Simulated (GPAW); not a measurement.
# TiSe2 (P1) in GPAW: single point with PBE

Aim: the single point of TiSe2 with PBE.

The COD entry that gives the cell may itself be a prediction, so a difference from it is no test against experiment.

All numbers are computed with GPAW 26.7.0; they aren't measurements. Logs are shortened: lines on timing, memory, paths and dates and some standing lists are left out, and cuts for length are marked. The log counts tension as positive stress, the text compression.

## (1) The cell of the first run

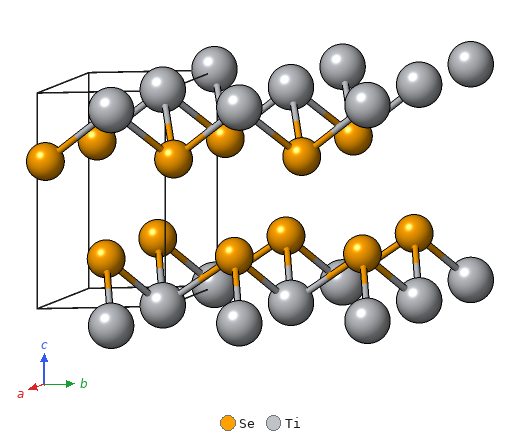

The structure, seen slightly off an axis (selenium orange, titanium light grey).

## (2) Single point, PBE (atoms moved at random, drawn with an rms of 0.05 Å)

The input, run.py:

```python
from ase.dft.bandgap import bandgap
from ase.io import read, write
from ase.units import GPa
from gpaw import GPAW, PW

atoms = read('POSCAR')

calc = GPAW(mode=PW(600),
            xc='PBE',
            kpts={'size': (9, 9, 5), 'gamma': True},
            occupations={'name': 'fermi-dirac', 'width': 0.05},
            nbands=24,
            convergence={'density': 1e-05, 'energy': 1e-05},
            maxiter=150,
            txt='gpaw.txt')
atoms.calc = calc
energy = atoms.get_potential_energy()
forces = atoms.get_forces()
stress = atoms.get_stress()
calc.write('gs.gpw')
write('result.traj', atoms)
print(f'Energy: {energy:.6f} eV')
print('Forces (eV/A):')
print(forces.round(4))
print('Stress (GPa):', (stress / GPa).round(3))
print('Fermi level:', round(calc.get_fermi_level(), 4), 'eV')
print(f'Gap: {bandgap(calc)[0]:.4f} eV, direct: {bandgap(calc, direct=True)[0]:.4f} eV')
```

The input, POSCAR:

```
TiSe2
1.0
    3.5360000000      0.0000000000      0.0000000000
   -1.7680000000      3.0622658278      0.0000000000
    0.0000000000      0.0000000000      6.0040000000
Se Ti
2 1
Direct
    0.6790890000      0.3372840000      0.7430040000
    0.3342420000      0.6720990000      0.2554240000
   -0.0028520000     -0.0216690000      0.0042980000
```

Potentials or basis: GPAW PAW data sets (gpaw-data 1.2.1), pw.

Run with:

```bash
OMP_NUM_THREADS=1 python run.py
```

gpaw.txt:

```text
__  _  _
 | _ |_)|_||  |
 |__||  | ||/\| - 26.7.0

Input parameters:
  mode=PW(ecut=600.0),
  convergence={'density': 1e-05, 'energy': 1e-05},
  kpts=MonkhorstPack(size=(9, 9, 5), gamma=True),
  maxiter=150,
  nbands=24,
  occupations=Occupations(name='fermi-dirac', width=0.05),
  xc=XC(name='PBE')

Diagonalizing LCAO Hamiltonian
Converting LCAO to pw mode

            Se

         Se

       Ti

Atoms  # Å, Bohr magnetons
|   | symbol |         x |         y |        z |    initial magnetic moments |
|---|--------|-----------|-----------|----------|-----------------------------|
| 0 |     Se |  1.804941 |  1.032853 | 4.460996 | ( 0.0000,  0.0000,  0.0000) |
| 1 |     Se | -0.006391 |  2.058146 | 1.533566 | ( 0.0000,  0.0000,  0.0000) |
| 2 |     Ti |  0.028226 | -0.066356 | 0.025805 | ( 0.0000,  0.0000,  0.0000) |

Unit cell  # Å
| periodic |         x |        y |        z |  lengths |     angles |
|----------|-----------|----------|----------|----------|------------|
|      yes |  3.536000 | 0.000000 | 0.000000 | 3.536000 |  90.000000 |
|      yes | -1.768000 | 3.062266 | 0.000000 | 3.536000 |  90.000000 |
|      yes |  0.000000 | 0.000000 | 6.004000 | 6.004000 | 120.000000 |

Number of symmetries: 1
Symmetry operations  # r_c * U_cc + t_c -> r_c
|   | kind |            matrix            |
|---|------|------------------------------|
| 0 |  E   |  1, 0, 0,  0, 1, 0,  0, 0, 1 |

BZ-sampling:
  Number of BZ points: 405
  Number of IBZ points: 203

  Monkhorst-Pack size: [9, 9, 5]
  Monkhorst-Pack shift: [0, 0, 0]

K-points  # in reciprocal-cell coordinates
|     |                                coordinates |     weight |
|-----|--------------------------------------------|------------|
|   0 | (  0.00000000,   0.00000000,   0.00000000) | 0.00246914 |
|   1 | (  0.00000000,   0.00000000,   0.20000000) | 0.00493827 |
|   2 | (  0.00000000,   0.00000000,   0.40000000) | 0.00493827 |
|   3 | (  0.00000000,   0.11111111,  -0.40000000) | 0.00493827 |
|   4 | (  0.00000000,   0.11111111,  -0.20000000) | 0.00493827 |
|   5 | (  0.00000000,   0.11111111,   0.00000000) | 0.00493827 |
|   6 | (  0.00000000,   0.11111111,   0.20000000) | 0.00493827 |
|   7 | (  0.00000000,   0.11111111,   0.40000000) | 0.00493827 |
|   8 | (  0.00000000,   0.22222222,  -0.40000000) | 0.00493827 |
|   9 | (  0.00000000,   0.22222222,  -0.20000000) | 0.00493827 |
| ... |                                            |            |
| 202 | (  0.44444444,   0.44444444,   0.40000000) | 0.00493827 |

Plane wave coefficients: 2193
Cutoff: 600.0 eV

Spin-components: 1 (collinear spins)
Bands:           24
Projectors:      16
Spin-degeneracy: 2
Datatype:        complex128

Parallelization:
  kpt:    1
  domain: 1
  band:   1

Density:
  Valence electrons: 24.0
  Components: 1
  Grid points: [20 20 35]
  Charge: 0.0  # |e|

Potential:
  Grid points: [20 20 35]

species:
  Se:
    name:    Selenium
    Z:       34.0
    valence: 6
    core:    28
    charge:  0.0  # [|e|]
    compensation charges:
      type: gauss
      rc: 0.27  # [Å]
      lmax: 2
    cutoffs:
      filter: 1.77  # [Å]
      core: 2.67  # [Å]
    projectors
    | kind |    occ | energy [eV] | rcut [Å] |
    |------|--------|-------------|----------|
    |   4s |  2.000 |     -17.277 |    0.847 |
    |   4p |  4.000 |      -6.512 |    1.005 |
    |    s |        |       9.935 |    0.847 |
    |    p |        |      20.699 |    1.005 |
    |    d |        |       0.000 |    0.847 |

    Using partial waves for Se as LCAO basis

  Ti:
    name:    Titanium
    Z:       22.0
    valence: 12
    core:    10
    charge:  0.0  # [|e|]
    compensation charges:
      type: gauss
      rc: 0.38  # [Å]
      lmax: 2
    cutoffs:
      filter: 2.23  # [Å]
      core: 1.02  # [Å]
    projectors
    | kind |    occ | energy [eV] | rcut [Å] |
    |------|--------|-------------|----------|
    |   3s |  2.000 |     -62.623 |    1.270 |
    |   4s |  2.000 |      -4.466 |    1.270 |
    |   3p |  6.000 |     -38.862 |    1.058 |
    |   4p |  0.000 |      -1.466 |    1.058 |
    |   3d |  2.000 |      -4.258 |    1.058 |
    |    d |        |      22.953 |    1.058 |

    Using partial waves for Ti as LCAO basis

Reference energy: -155431.078543  # eV

eigensolver:
  PPCG
  Converge bands: occupied
  niter=2

density mixing:
  MSR1-Mixer
  Pratt-step length: 0.05
  Maximum mixing coefficient: 0.75
  Old densities: 10
  SVD Regularization: 0.005
  Good broyden scale: 1.0
  Trust region scale: 1.0
  Backstep threshold: 4.0
  History deletion threshold: 6.0
  Fourier metric: weight=20.0, sigma=0.015

occupation numbers:
  Fermi-Dirac:
    width: 0.0500  # eV

poisson solver:
  ecut: 4800.0  # eV

xc functional:
  name: PBE with 2 nearest neighbor stencil

convergence criteria:
- Maximum integral of absolute [dens]ity change: 1e-05 electrons / valence electron
- Maximum [total energy] change in last 3 cyles: 1e-05 eV / valence electron
- Maximum integral of absolute [eigenst]ate change: 4e-08 eV^2 / valence electron
maximum number of iterations: 150

SCF iterations
|iter     | |      energy | eigst |  dens |
|---------|-|-------------|-------|-------|
|iter:   1| |  -17.355703 | -0.11 |       |
|iter:   2| |  -17.225147 | -2.47 | -1.14 |
|iter:   3| |  -16.978693 | -2.03 | -1.20 |
|iter:   4| |  -16.969574 | -2.74 | -1.51 |
|iter:   5| |  -16.980575 | -3.25 | -1.84 |
|iter:   6| |  -16.973014 | -3.89 | -2.03 |
|iter:   7| |  -16.973021 | -5.41 | -2.98 |
|iter:   8| |  -16.973025c| -6.04 | -3.43 |
|iter:   9| |  -16.973026c| -7.27 | -4.14 |
|iter:  10| |  -16.973025c| -7.81c| -4.36 |
|iter:  11| |  -16.973025c| -8.14c| -4.96 |
|iter:  12| |  -16.973025c| -8.79c| -5.63c|

Converged in 12 steps
Energy contributions relative to reference atoms: (reference = -155431.078543)

Energy contributions:
  Kinetic:          24.856798
  Coulomb:         -25.880755
  Zero:              0.014301
  External:          0.000000
  Xc:              -15.959690
  Entropy:          -0.007361
  Spinorbit:         0.000000
  ----------------------------
  Free energy:     -16.976706
  Extrapolated:    -16.973025

dipole moment: (6.104681, 9.064717, -18.592313)  # |e|*Ang

Fermi level: 6.369
Eigenvalues  # (at kpt = [0.000, 0.000, 0.000])
| band index |      eig [eV] | occ [0-2] |
|------------|---------------|-----------|
|          0 |       -51.249 |     2.000 |
|          1 |       -27.485 |     2.000 |
|          2 |       -27.479 |     2.000 |
|          3 |       -27.475 |     2.000 |
|          4 |        -7.601 |     2.000 |
|          5 |        -6.172 |     2.000 |
[... 9 lines left out ...]
|         15 |         9.579 |     0.000 |
|         16 |         9.674 |     0.000 |
|        ... |               |           |
|         23 |        18.686 |     0.000 |

No gap
No difference between direct/indirect transitions

Forces  # eV/Ang
|        x |        y |        z |
|----------|----------|----------|
| -0.08914 | -0.11742 |  0.12187 |  # Se   0
|  0.17400 | -0.17242 |  0.26788 |  # Se   1
| -0.08481 |  0.28979 | -0.38982 |  # Ti   2

Stress tensor  # eV/Ang^3
|         x |         y |         z |
|-----------|-----------|-----------|
| -0.007812 |  0.001764 | -0.005805 |
|  0.001764 | -0.005415 |  0.001026 |
| -0.005805 |  0.001026 | -0.013133 |

# Writing to gs.gpw (mode='')
```

It took 2.9 min on 1 thread of Arm Neoverse V1, shared host; peak memory 0.41 GiB.

Results:

* Free energy: -16.9767 eV
* Pressure: 1.4 GPa
* Largest force: 0.493 eV/Å
* Band gap on the k mesh: none (metal or under the smearing width)

Forces on the atoms (eV/Å):
```
Se  -0.089 -0.117  0.122
Se   0.174 -0.172  0.268
Ti  -0.085  0.290 -0.390
```

Stress tensor (GPa, compression positive):
```
 1.25 -0.28  0.93
-0.28  0.87 -0.16
 0.93 -0.16  2.10
```

Levels at points of the mesh, in eV from the Fermi level:
```tsv
k point	band 9	band 10	band 11	band 12	band 13	band 14	band 15	band 16
(0.00, 0.00, 0.00)	-2.30	0.12	0.16	0.20	0.60	0.71	0.81	3.21
```
